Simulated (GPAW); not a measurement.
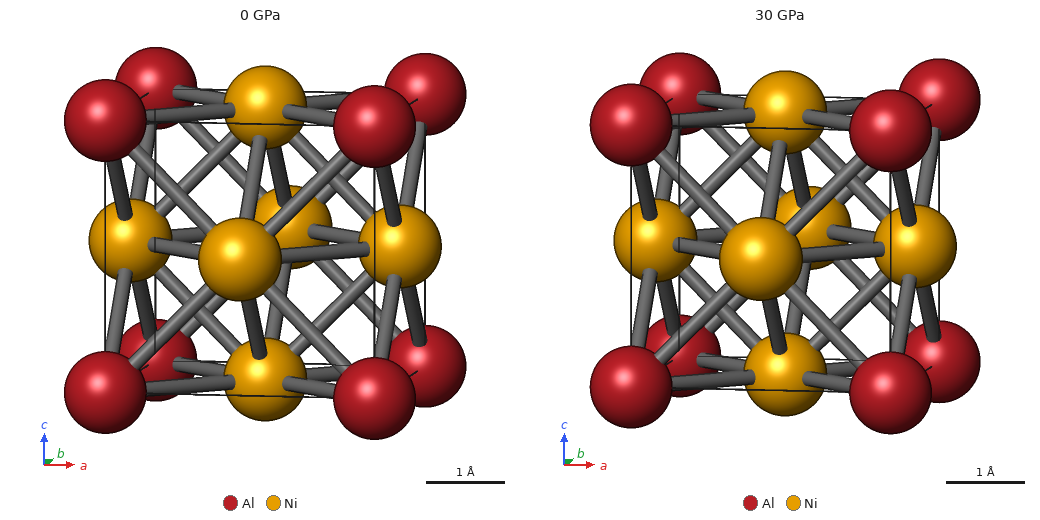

AlNi3, Cu₃Au (L1₂) type, space group Pm-3m (No. 221), relaxed (cell and atoms) under a series of hydrostatic pressures; the conventional cell is drawn at the lowest and the highest, to one scale (sticks follow a distance rule). The start was a structure listed in the Materials Project.

Alike in all runs: GPAW 26.7.0; functional PBEsol; potentials PAW data sets generated in the run's folder for this functional; cutoff 600 eV; k mesh 6 × 6 × 6 on the run's cell of 4 atoms; occupations fermi-dirac, width 0.05 eV; collinear spin, ferromagnetic start; no spin-orbit coupling.

```tsv
pressure (GPa)	volume (Å³/atom)	a (Å)	moment (μB/atom)
0.0	11.003	3.531	0.17
2.0	10.900	3.520	0.16
5.1	10.751	3.504	0.16
10.0	10.533	3.480	0.16
19.9	?	?	?
29.7	9.842	3.402	0.14
```

Fit a third-order Birch-Murnaghan equation to the rows given and use it to fill in the volume that is left out.

The fit gives V0 = 11.01 Å³/atom, B0 = 206 GPa and B0′ = 4.6, which puts the volume at 19.9 GPa at 10.15 Å³/atom. The run gave volume 10.155 Å³/atom; a 3.438 Å; moment 0.15 μB/atom.

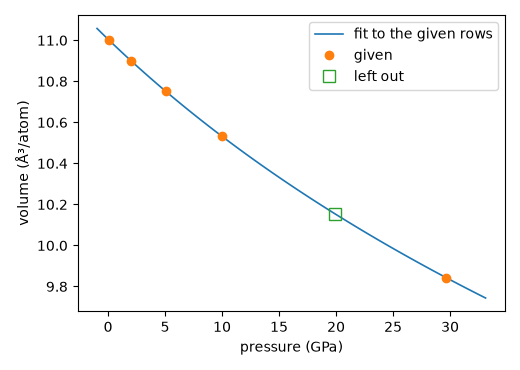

Volume against pressure, with the fit. The structure was kept in its own symmetry, so a change to another phase within this range wouldn't be seen.

Caveat: each step starts from the last one's moments, so a moment once lost doesn't come back; the stock nickel data set gives pressures a few GPa off other programs; the grids may change between steps.

Timing: 6 timed runs behind this (PBEsol cell relaxation; inputs of 4 atoms) needed 1.9 to 3 min of wall time each (median 2.5 min), on one thread of Arm Neoverse V2. The hosts were shared with other jobs.
